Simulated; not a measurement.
SO₂

Input file:

```
crystal:
  lattice:
    - [6.192722903, 0.0, 0.0]
    - [0.0, 3.0048515086, 3.22550884]
    - [0.0, -3.0048515086, 3.22550884]
  atoms:
    - { symbol: S, position: [0.0, -0.000378463, -0.000378463] }
    - { symbol: S, position: [0.5, 0.499621537, 0.499621537] }
    - { symbol: O, position: [0.1380504875, 0.2699674489, 0.9664110141] }
    - { symbol: O, position: [0.8619495125, 0.9664110141, 0.2699674489] }
    - { symbol: O, position: [0.3619495125, 0.7699674489, 0.4664110141] }
    - { symbol: O, position: [0.6380504875, 0.4664110141, 0.7699674489] }
basis:
  ecutwfc: 420
kpoints:
  mp_grid: { grid: [4, 6, 6] }
hamiltonian:
  xc: pbesol
scf:
  occupations: { method: gaussian, width: 0.02 }
output:
  forces: true
  stress: true
  eigenvalues: true
  write_density: true
  write_potential: true
  elf: true
  volumetric_format: npy
relax:
  adjacent_minimum: "off"
  f_tol: 0.01
  max_steps: 30
  cell: { stress_tol: 0.1, fix: [volume] }
```

Run with:

```sh
dft run input.yaml --threads 1 --pin off --max-ram 2560MiB --backend cpu --events-out ev --progress --plain --runs-dir out
```

Below, planes, directions and counts refer to the conventional cell (a = 6.18 Å, b = 6.00 Å, c = 6.47 Å, α = 90.00°, β = 90.00°, γ = 90.00°).

The fields are those of the run's last geometry, not of the input's.

Space group Aea2; changed on purpose from its base cell (volume × 1.06, shape and atoms relaxed).

All numbers below come from an electronic-structure code, DFT PBEsol, scalar-relativistic, plane waves, PAW.

**What will maps of the valence pseudo-density and electron localisation function show?**

S–O (1.45 Å): ρ is about 2.3 e/Å³ halfway; the ELF peaks at about 0.80 between the atoms; a short, strongly polar bond.

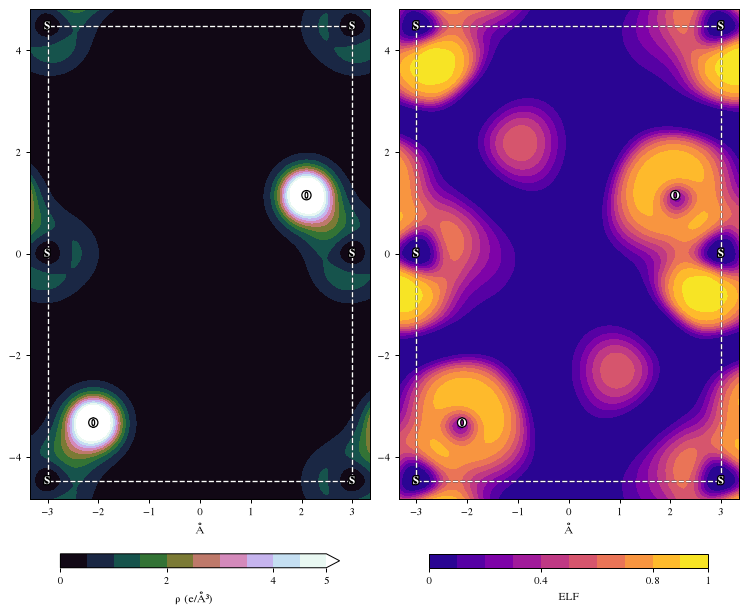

Computed valence pseudo-density and electron localisation function on the (101̄) plane of the conventional cell, in this order. 

In a PAW calculation such maps are meaningful between the atoms, not at the nuclei.

Run time: the PBEsol fixed-volume relaxation behind this (6 atoms in its input) took 85 s on one thread of Arm Neoverse V1, with a peak memory of 0.37 GiB. The host was shared with other jobs. The program was a development build.
